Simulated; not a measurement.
System: substitution (removed P, added B) in BP.

Starting cell:
```yaml
crystal:
  lattice:
    - [3.19970, 0.00000, 0.00000]
    - [-1.59990, 2.77110, 0.00000]
    - [0.00000, 0.00000, 5.30560]
  atoms:
    - { symbol: B, position: [0.66667, 0.33333, 0.50040] }
    - { symbol: B, position: [0.33333, 0.66667, 0.00040] }
    - { symbol: P, position: [0.66667, 0.33333, 0.87460] }
    - { symbol: P, position: [0.33333, 0.66667, 0.37460] }
```

Method: charge states of a point defect in a periodic supercell, each relaxed, energies over the elements' standard states with the Fermi level at the host's valence band top, point-charge and potential alignment terms added, no band filling term, levels over that top; plane waves with PAW datasets; energies extrapolated to zero smearing. Level: PBE, allowed.

host atoms in supercell 48; wave cutoff 420 eV; k mesh 2×2×2; occupations Gaussian; smearing width 0.01 eV; k shift (0.5, 0.5, 0.5) (mesh steps); start displacement 0 Å; defect kind substitution; removed element P; added element B; defect place (0.6667, 0.3333, 0.8746) (fraction of the host cell vector); host gap 1.076 eV; static dielectric xx yy zz (9.03, 9.03, 9.56).

Predict the formation energy of each charge state against the Fermi level.

The stable charge changes at 0.49 eV (−1/−2) above the valence band top. Of the charges run, the lowest is −1 at the valence band top, −2 at mid-gap and −2 at the conduction band bottom, 1.08 eV higher. With the Fermi level at mid-gap the formation energy is 2.5 eV against the elements' standard states.

```tsv
charge	formation energy with the Fermi level at the valence band top (eV)
0	3.13
-1	3.09
-2	3.58
```

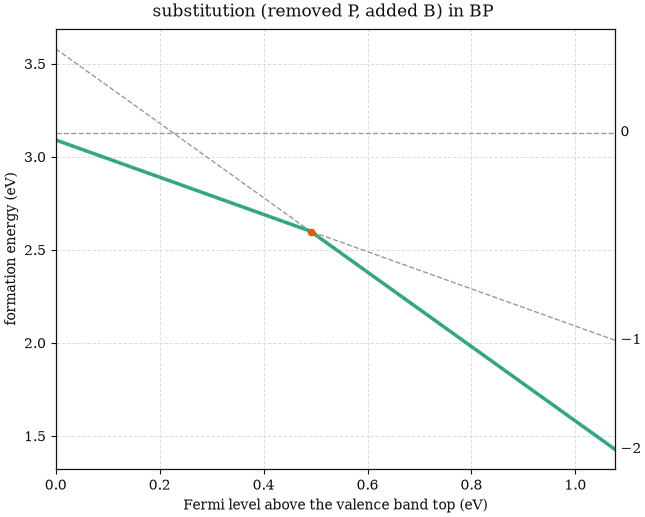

The thick line follows the lowest charge state; the axis spans the host's computed gap.

Note: a crossing between the sampled k points may be missed; bands overlap; charged cell in a neutralising background; coarse k mesh; narrow smearing for a metal; potential alignment in doubt; small supercell; starting moments lost; symmetry that the supercell leaves at the site kept.

Wall time of the runs with 48 atoms in the input: PBE single point, 6.1 s; PBE relaxation (3 runs), 34 to 94 s each. They ran on 4 threads of Arm Neoverse V1. Launch command: `dft run input.yaml --threads 4 --pin off --max-ram 6144MiB --backend cpu --events-out ev --progress --plain --runs-dir out`. Each time covers all that its run computed. The machines were shared with other jobs. The program was a development build.
